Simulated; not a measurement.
System TiO₂ (space group P4_2/mnm, No. 136); source of the atomic positions: the geometry relaxed at a target pressure of -2 GPa with DFT PBE, scalar-relativistic, plane waves, PAW.

Space group P4_2/mnm (No. 136). a = 4.663 Å, b = 4.663 Å, c = 2.969 Å, α = 90.00°, β = 90.00°, γ = 90.00°
```tsv
atom	site	symmetry	x	y	z
Ti	2b	m.mm	0.5000	0.5000	0.0000
O	4g	m.2m	0.6944	0.6944	0.5000
```

Bonds are taken as O–Ti below 2.3 Å. Atoms with one bond or none are removed and atoms with two bonds are replaced by edges, until no such atom is left.

What net does this leave?

The result is a binodal (3,6)-connected, three-periodic net: O is a 3-connected node; Ti is a 6-connected node, in the ratio 2:1. It is the rtl net, known from rutile. It is a single net, without interpenetration.

```
node  links  point symbol      coordination sequence
   O      3          4·6²   3 14 19 62 51 144 99 254
  Ti      6     4²·6¹⁰·8³  6 10 38 34 102 74 198 130
```

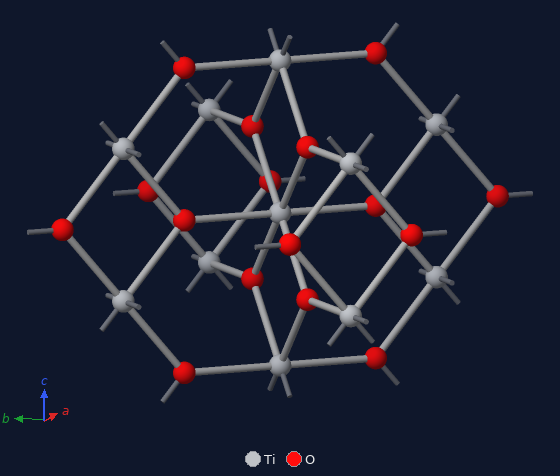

Nodes are coloured by element. Edges to nodes outside the piece are drawn as stubs.

Cost: the run behind this (6 atoms in its input) took 25 s of wall time on one thread of Intel Xeon 6975P-C (Granite Rapids), with a peak memory of 0.45 GiB. The host was shared with other jobs. The program was a development build.
